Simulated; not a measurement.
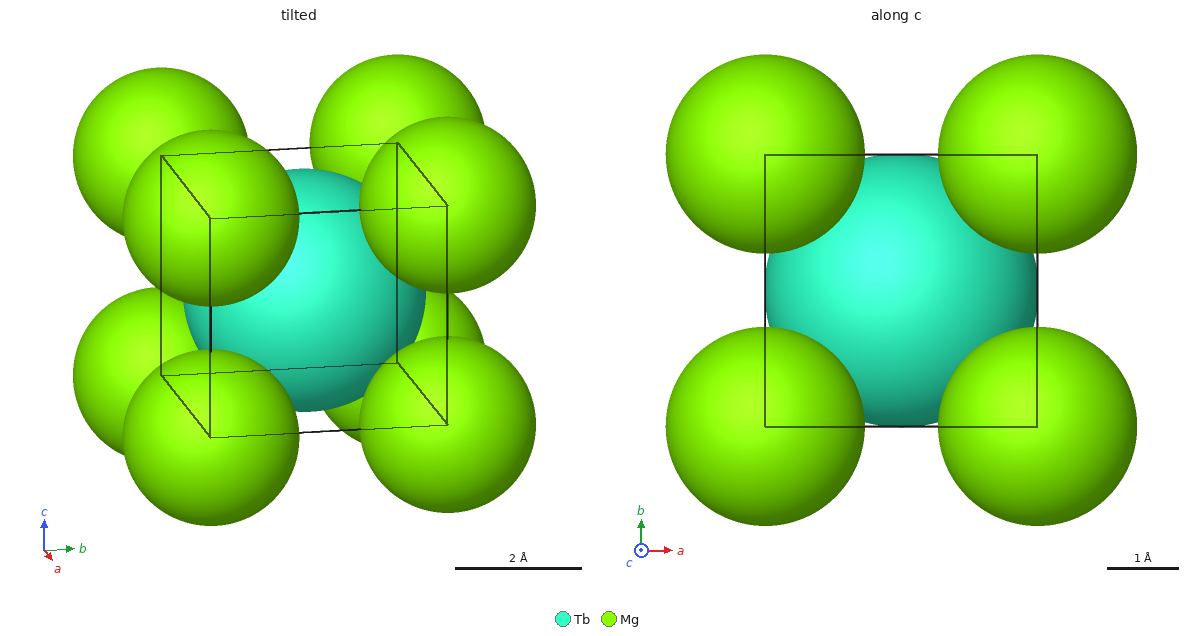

An orthographic space-filling view of the structure, slightly off an axis and along the c axis. Atoms at the boundary of the conventional unit cell (the box) are drawn once for each face, edge or corner they touch. Cell: a = 3.856 Å, b = 3.856 Å, c = 3.627 Å, α = 90.00°, β = 90.00°, γ = 90.00°.

Describe the arrangement of the atoms.

Composition: TbMg. The lattice is primitive tetragonal and the space group P4/mmm (No. 123). The cell has 2 atoms, namely 1 Tb, 1 Mg. Every Tb atom has eight Mg and two Tb (about 3.3 Å to Mg, 3.6 Å to Tb) as neighbours. Mg is surrounded by eight Tb in a cubic arrangement at about 3.3 Å.

It derives from a structure as deposited in the Crystallography Open Database. The cell was then strained or its atoms displaced on purpose. It was run through an electronic-structure code as a DFT input.

The run behind this (2 atoms in its input) took 3 min of wall time on one thread (processor not recorded). The program was a development build.
